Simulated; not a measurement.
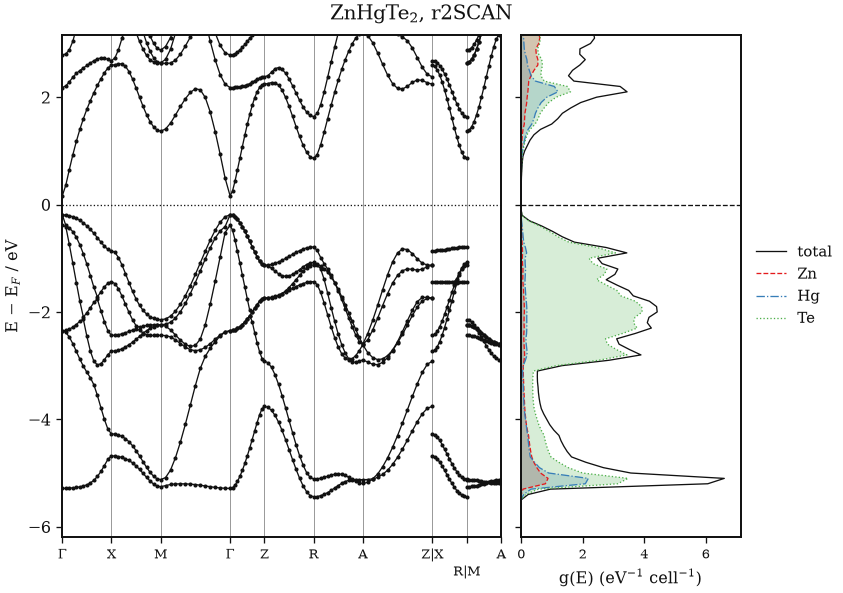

Band structure and density of states. Energies are counted from the Fermi level. The partial curves are projected on Löwdin-orthogonalised atomic shells.

**Which Bravais lattice do the labels of the path belong to?**

A primitive tetragonal lattice: the path Γ–X–M–Γ–Z–R–A–Z|X–R|M–A runs through the special points of its Brillouin zone.

Input of the run:

```
crystal:
  lattice:
    - [4.520514673, 0.0, 0.0]
    - [0.0, 4.520514673, 0.0]
    - [0.0, 0.0, 6.4523182286]
  atoms:
    - { symbol: Zn, position: [0.5, 0.5, 0.5] }
    - { symbol: Hg, position: [0.0, 0.0, 0.0] }
    - { symbol: Te, position: [0.0, 0.5, 0.2716137866] }
    - { symbol: Te, position: [0.5, 0.0, 0.7283862134] }
basis:
  ecutwfc: 500
kpoints:
  mp_grid: { grid: [10, 10, 8] }
  band_path:
    path:
      - [[0.0, 0.0, 0.0], [0.0, 0.5, 0.0], [0.5, 0.5, 0.0], [0.0, 0.0, 0.0], [0.0, 0.0, 0.5], [0.0, 0.5, 0.5], [0.5, 0.5, 0.5], [0.0, 0.0, 0.5]]
      - [[0.0, 0.5, 0.0], [0.0, 0.5, 0.5]]
      - [[0.5, 0.5, 0.0], [0.5, 0.5, 0.5]]
    npoints: 14
hamiltonian:
  xc: r2scan
scf:
  occupations: { method: gaussian, width: 0.1 }
  n_extra_bands: 10
output:
  forces: true
  stress: true
  eigenvalues: true
  populations: true
  dos: { projected: true, de: 0.02, nscf_kmesh: { grid: [15, 15, 12] } }
  bader: true
  write_density: true
  write_potential: true
  elf: true
  volumetric_format: npy
```

Command:
```bash
dft run input.yaml --threads 1 --pin off --max-ram 2560MiB --backend cpu --events-out ev --progress --plain --runs-dir out
```

**Metal, semiconductor or insulator, and what is the gap?**

The material is gapped. The gap along this path is 0.35 eV and direct: both edges lie at Γ.

**How wide is the upper valence band?**

The upper group of valence states starts about 5.2 eV under the valence-band top (which lies at −0.2 eV on this axis), with a gap beneath it; it holds about 12 electrons a cell.

Spin-orbit coupling is left out, which matters for Hg and Te.

Time and hardware: the r2SCAN single point behind this (4 atoms in its input) took 6 min (wall time) on one thread (processor not recorded). The program was a development build.
